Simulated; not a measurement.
System MgTe (space group P6_3mc, No. 186); source of the atomic positions: a calculation's input that goes back to an entry of the Crystallography Open Database (an earlier step may have relaxed or displaced it).

```
CELL_PARAMETERS angstrom
4.57751 0.00000 0.00000
-2.28876 3.96424 0.00000
0.00000 0.00000 7.45558
ATOMIC_POSITIONS crystal
Mg 0.33333 0.66667 0.00440
Mg 0.66667 0.33333 0.50440
Te 0.33333 0.66667 0.38060
Te 0.66667 0.33333 0.88060
```

Describe the stacking along c, with columns A (0, 0), B (1/3, 2/3), C (2/3, 1/3) of the hexagonal mesh.

Mg(B) – Te(B) – Mg(C) – Te(C) (four layers in 7.46 Å).

Te layers alone: BC, the hexagonal close-packed type.

Mg: two tetrahedral sites (per hexagonal cell).

Polytype symbol 2H, the symbol of a tetrahedral polytype (number of double layers in the repeat and lattice).

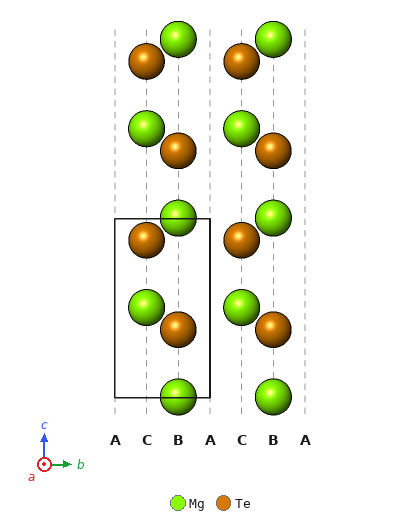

The picture looks along a close-packed row of the hexagonal mesh; c points upwards. The dashed lines mark the three columns A (0, 0), B (1/3, 2/3) and C (2/3, 1/3). The sequence starts with the first layer at or above the cell's origin.

Timing: a run of the r2SCAN single point behind this (4 atoms in its input) took 4.8 s (wall time) on 4 threads of Arm Neoverse N1, with a peak memory of 0.66 GiB. The host was shared, so the time is rough. The program was a development build.
